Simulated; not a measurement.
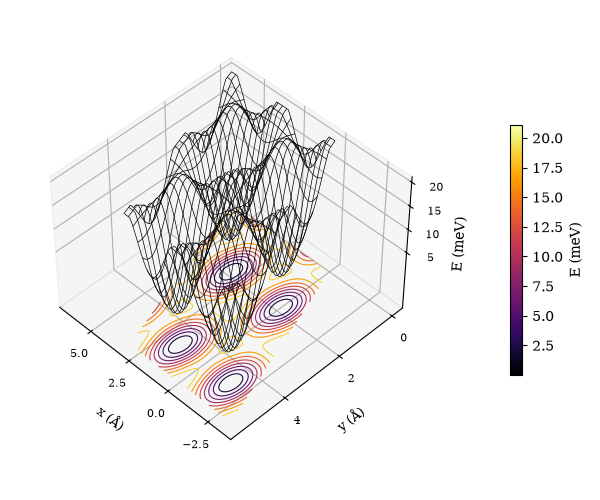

Energy landscape of Cu on a GaN(111) slab cut from the F-43m phase, its upper half relaxed before the scan (16 atoms of substrate and one adsorbate in a 2 × 2 cell). Cu is moved over the surface cell at a fixed height above a rigid substrate; the origin of the map has the adsorbate above N9; the height is held at 3.40 Å. Places are given modulo a cell vector. The map is drawn in real space over the plane of the surface. Grid: 6 × 6 points; 10 points were computed and 26 follow by symmetry. Places are given in fractions of the 1 × 1 surface cell. Energies: meV, counted from the lowest grid point. At a fixed height the lowest place need not be the adsorption site. All numbers below come from an electronic-structure code, DFT PBE+D3(BJ), scalar-relativistic, plane waves, PAW. Settings: cutoff 420 eV, k-mesh 6×6×1, gaussian smearing 0.05 eV, spin-polarised.

Drawn: a relief with its contours projected below, the highest walls cut off. Between grid points the surface is interpolated. 

Q: Describe this landscape.

A: The lowest grid point is at the top site over a surface Ga atom, (2/6, 4/6) of the cell vectors. No other kind of well shows on this grid. The highest grid point, the top site over a surface N atom, (0/6, 0/6) of the cell vectors, lies 22.3 meV above the lowest. On the interpolated surface the easiest way out of the lowest well to its copy in the next cell or period passes a barrier of about 19 meV. At the lowest point the adsorbate has 1 Ga at 3.47 Å as nearest neighbours, at the highest 1 N at 3.40 Å.

The values on the grid:

```tsv
second ↓, first →	0/6	1/6	2/6	3/6	4/6	5/6
5/6	19.7	12.3	4.8	4.8	12.3	19.7
4/6	14.5	4.8	0.0	4.8	14.5	19.3
3/6	11.8	4.8	4.8	11.8	18.8	18.8
2/6	14.5	12.3	14.5	18.8	20.8	18.8
1/6	19.7	19.7	19.3	18.8	18.8	19.3
0/6	22.3	19.7	14.5	11.8	14.5	19.7
```

The whole map (10 points run) took 23 min on 4 threads of Arm Neoverse V1, on a shared host.

PAW datasets: the set soft_1.
